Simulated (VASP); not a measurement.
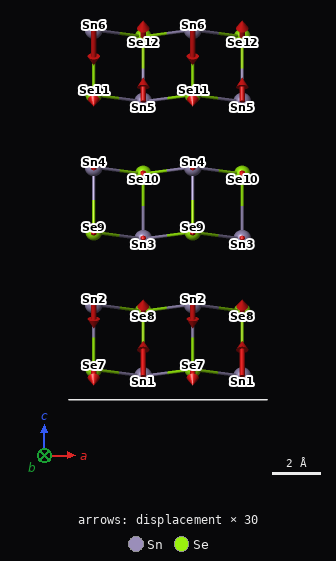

A relaxation of a slab of composition SnSe. The starting structure is drawn; red arrows show the displacements, 30 times their true length.

The picture is a ball-and-stick view of the 2 × 2 repeat of the cell, outlined in the plane, without the vacuum, seen along the b axis.

The run lets the atoms move in a fixed cell.

Theory: Kohn-Sham DFT of a periodic cell, rev-vdW-DF2, VASP PAW PBE potentials, recommended in VASP 6.6.1.

Input file:
```
PREC = Accurate
ENCUT = 520
EDIFF = 1E-6
ISMEAR = 0
SIGMA = 0.03
LREAL = False
LASPH = True
NELM = 80
ALGO = Normal
ISIF = 2
LWAVE = False
LCHARG = False
LDIPOL = True
IDIPOL = 3
DIPOL = 0.5 0.5 0.500
GGA = MK
LUSE_VDW = True
AGGAC = 0.0
PARAM1 = 0.1234
PARAM2 = 0.711357
ZAB_VDW = -1.8867
IBRION = 2
NSW = 80
EDIFFG = -0.02
KPAR = 4
```

Run as
```bash
cat potpaw_PBE.64/Sn_d/POTCAR potpaw_PBE.64/Se/POTCAR > POTCAR
mpirun -np 4 vasp_std > vasp.out
```

Question: Atoms of which element are displaced furthest, and by how much?

Answer: Tin: up to 0.058 Å, against 0.031 Å for selenium.

Question: What did the optimiser do to the structure, and how much energy did it gain?

Answer: The largest moves relative to the structure's centre, 0.058 Å, are those of Sn1 and Sn6. Sn1 goes at 31° to the normal (+c side). By element the largest moves are Sn 0.058 Å, Se 0.031 Å. The cell doesn't change. Near-neighbour distances that change, for instance: Sn1–Se7 3.333 → 3.289 Å, Sn1–Se8 2.779 → 2.740 Å, Sn1–Se7 (another image) 2.831 → 2.858 Å, Sn2–Se8 3.333 → 3.306 Å. After 11 geometry steps the energy has fallen by 13.6 meV per cell of the calculation. Largest force component: 0.18 eV/Å at the start, 0.015 eV/Å at the end.

The rev-vdW-DF2 relaxation behind this (12 atoms in its input) took 59 min (wall time) on 4 MPI ranks of Intel Xeon 6975P-C (Granite Rapids). The host was shared with other jobs.
